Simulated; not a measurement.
Geometry relaxation of Ta$_{16}$H$_{3}$N$_{17}$ (part 5 of 5)

Ta$_{16}$H$_{3}$N$_{17}$ (slab, 36 atoms in the cell); DFT PBE, scalar-relativistic, plane waves, PAW, no spin polarisation; cutoff 420 eV, 4×3×1 k-mesh, Gaussian smearing of 0.1 eV. The structure derives from an entry of the Crystallography Open Database. The input holds or restrains some coordinates. It belongs to a series of runs on one base structure; here: 1 NH3 a cell, inverted, over a bridge N-Ta site.

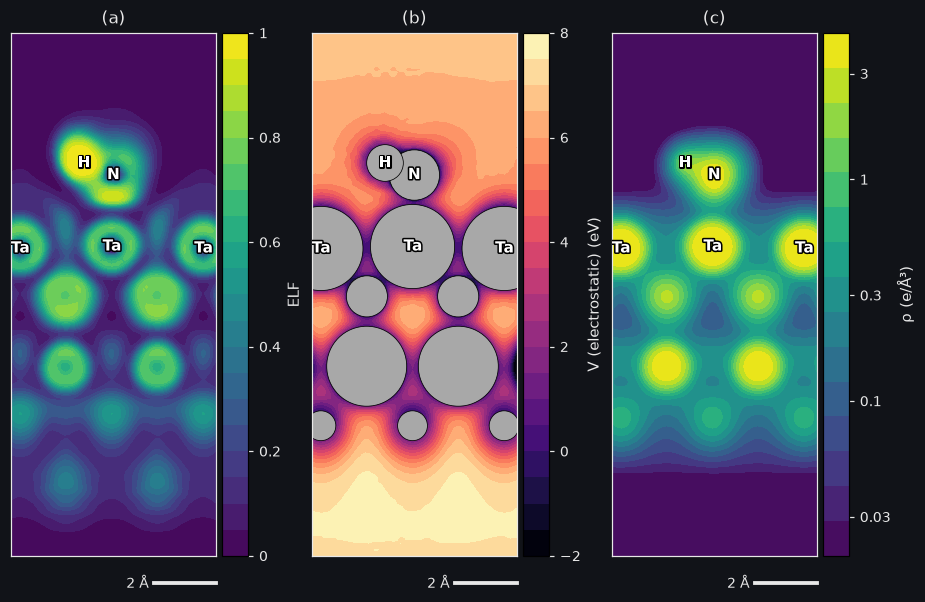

(a) electron localisation function; (b) electrostatic potential energy of an electron; (c) valence pseudo-density on the (010) plane of the calculation cell, a cut from vacuum to vacuum. Grey discs, where drawn, cover atomic cores. The section cuts through Ta, N and H sites. N–H (1.02 Å): the density is about 2.9 e/Å³ at the midpoint; the ELF climbs to about 1 towards the hydrogen, as it does in any bond to H (a covalent bond by its length). Ta–N (2.30 Å): the density is about 0.47 e/Å³ at the midpoint; the ELF is about 0.20 at the midpoint (no shared pair; the contact is polar). The density dies away to nearly zero in the vacuum. The strong features right at Ta lie inside the PAW spheres (semicore, d or f shells) and say nothing about bonding. The plotted fields are those of the smooth pseudo-waves, so they aren't physical inside the PAW spheres.

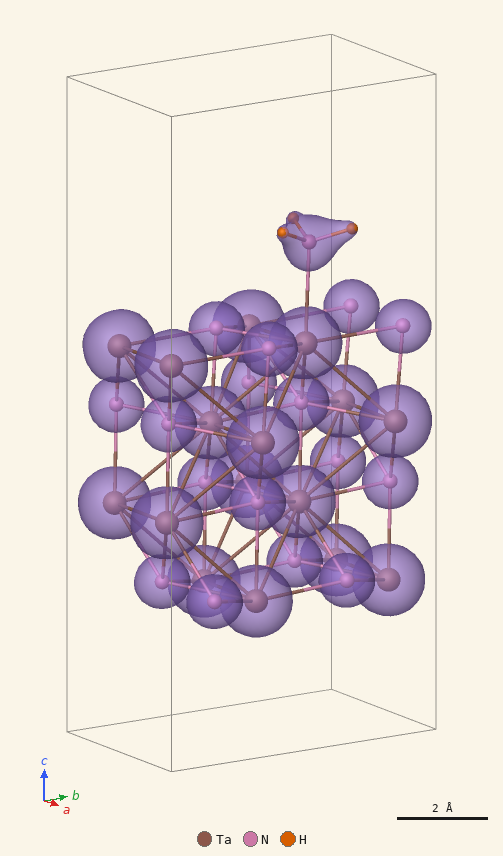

Isosurface of the valence electron density at 1.5 e/Å³ (purple), seen slightly off an axis. Sticks mark near contacts. At this value the density breaks into separate islands; it holds about 50 % of the electrons treated as valence (semicore included). It is pinched off along the Ta–N (2.07 Å), Ta–Ta (2.85 Å) and Ta–N (2.14 Å) contacts. On the grid the lowest density along these lines, outside the cores, is 2.2 e/Å³ (N–H, 1.02 Å), 0.8 e/Å³ (Ta–N, 2.07 Å), 0.35 e/Å³ (Ta–Ta, 2.85 Å) and 0.66 e/Å³ (Ta–N, 2.14 Å).

Run time: the PBE relaxation behind this (36 atoms in its input) needed 20 min on 4 threads of Arm Neoverse V2, with a peak memory of 4.3 GiB. Command: `dft run input.yaml --threads 4 --pin off --max-ram 10240MiB --backend cpu --events-out ev --progress --plain --runs-dir out`. The host was shared, so the time is rough. The program was a development build.
